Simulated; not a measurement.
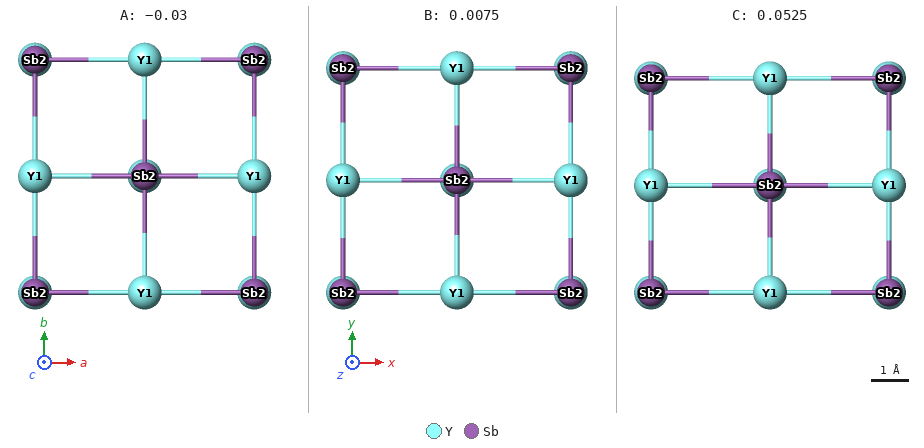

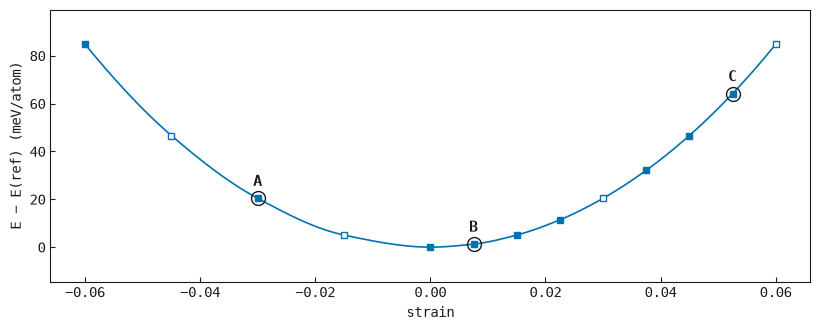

Energy scan for crystalline YSb (Fm-3m), in which the cell is strained along x and oppositely along y, with the atoms kept at their fractional coordinates. x, y and z are the Cartesian axes of the input. The lettered frames are marked on the plot. Hollow markers are points alike by symmetry, not computed again. The picture is a ball-and-stick view of the conventional cell (4 times the calculation's cell), seen along the c axis. Lengths and directions refer to the drawn axes.

Computed with DFT PBEsol, scalar-relativistic, plane waves, PAW. Set-up: plane-wave cutoff 420 eV; k-point mesh 14 × 14 × 14; occupations gaussian; smearing width 0.15 eV; no spin polarisation. Energies (free energies at the smearing named) are counted from the cell as listed in its source, which wasn't relaxed.

### What does the scan show?

Of the computed points the lowest is at the strain 0.00, 0.0 meV/atom. At the ends of the scan the energy is 84.8 meV/atom (−0.06) and 84.8 meV/atom (0.06). The unrelaxed reference is under a pressure of −2.2 GPa. The distortion takes the space group from Fm-3m to Fmmm. At the strain −0.06 the cell of the drawing goes a 6.190 → 5.819 Å, b 6.190 → 6.561 Å.

Timing: 9 of the runs behind this (PBEsol single point; inputs of 2 atoms) took 5.6 to 27 s of wall time each (median 20 s), on one thread of Arm Neoverse V1. Launch command: `dft run input.yaml --threads 1 --pin off --max-ram 2560MiB --backend cpu --events-out ev --progress --plain --runs-dir out`. The hosts were shared with other jobs. The program was a development build.
